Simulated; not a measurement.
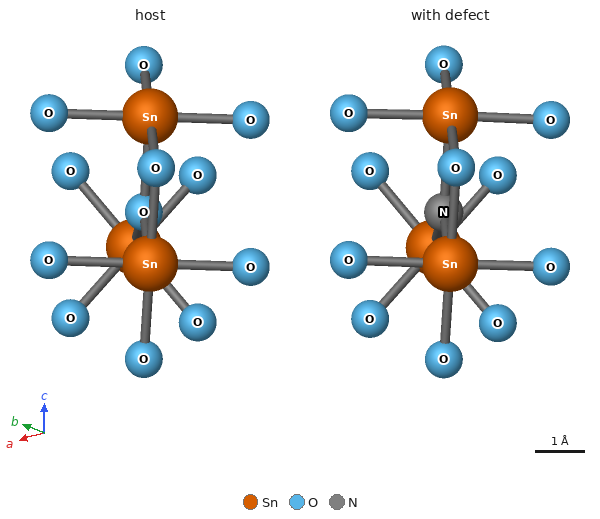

Left: perfect SnO2. Right: the same region with one point defect, after relaxing the atoms in a supercell of 48 sites. A ball-and-stick model of the atoms within 3.3 Å of one point, seen from a free direction.

Level of theory: DFT PBE, scalar-relativistic, plane waves, PAW. (plane-wave cutoff 420 eV; k-point mesh 2 × 2 × 2; occupations gaussian; smearing width 0.01 eV; mesh shifted by (0.5, 0.5, 0.5); collinear spin) The cell is small and the k-mesh coarse, so the numbers are rough. The axes drawn are those of the host's conventional cell.

**Which defect is it?**

An oxygen atom is replaced by nitrogen.

The charge state of the cell is 0.

**What does the relaxation do around it?**

In the host the O atom has 3 Sn at 2.09 Å; the N atom ends with 3 Sn at 2.12 to 2.13 Å. Of the host's atoms, a tin atom moves furthest from its site, by 0.05 Å. The cell's net moment is 1.00 μB. Relaxing the atoms from the host's sites lowers the energy by 0.06 eV. At a tolerance of 0.02 Å the relaxed supercell has space group Fmm2.

Wall-clock times with 48 atoms in the input, where recorded: PBE single point, 5.1 s on 4 threads of Intel Xeon 6975P-C (Granite Rapids); PBE relaxation, 3.7 min on 4 threads of Arm Neoverse V2. Each time covers all that its run computed. The machines were shared, and the program was a development build.
